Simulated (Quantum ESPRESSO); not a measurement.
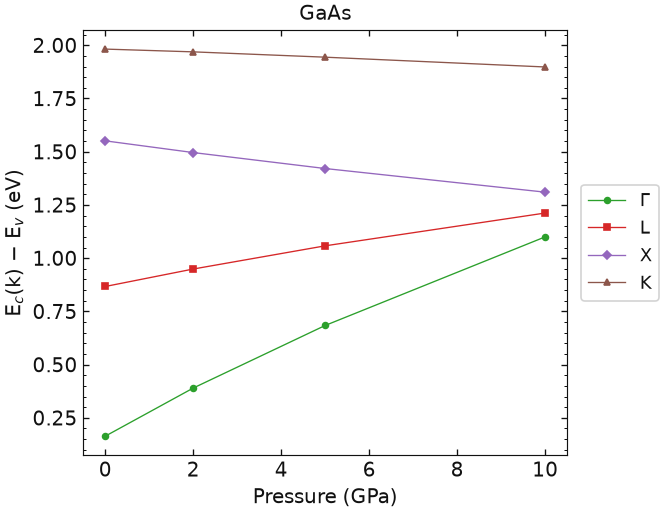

Lowest conduction level at each named k point, counted from the valence-band top at Γ.

System: zincblende GaAs, space group F-43m (No. 216), 2 atoms in the primitive cell. Cell and atoms are relaxed at each pressure; at 0 GPa, cubic a = 5.749 Å. Level of theory: PBE, SSSP 1.3 efficiency PBE, no spin polarisation, no spin-orbit coupling, 8×8×8 k mesh, 1088 eV cutoff; code Quantum ESPRESSO 7.5.

How does each level move from 0 GPa to 10 GPa?

Answer. Γ rises by 0.94 eV, L rises by 0.34 eV, X falls by 0.24 eV and K falls by 0.08 eV.

What are the pressure coefficients?

Answer. Straight lines through the points have slopes of +93 at Γ, +34 at L, −24 at X and −8 at K (meV per GPa). The points bend away from straight lines by up to 0.03 eV, so these are means over the range.

The values:
| pressure | Γ (eV) | L (eV) | X (eV) | K (eV) | volume (Å³/atom) |
| --- | --- | --- | --- | --- | --- |
| 0 GPa | 0.16 | 0.87 | 1.55 | 1.98 | 23.75 |
| 2 GPa | 0.39 | 0.95 | 1.50 | 1.97 | 23.03 |
| 5 GPa | 0.68 | 1.06 | 1.42 | 1.94 | 22.15 |
| 10 GPa | 1.10 | 1.21 | 1.31 | 1.90 | 21.01 |

Spin-orbit coupling is left out, which matters for As. LDA, GGA and most meta-GGA functionals understate gaps.

Time and hardware: 4 timed runs behind this (PBE cell relaxation; inputs of 2 atoms) took 6 to 7.9 min of wall time each, on one thread of Arm Neoverse V1. Launch command: `OMP_NUM_THREADS=1 pw.x -in pw.in > pw.out`. The hosts were shared with other jobs, which can slow a run.
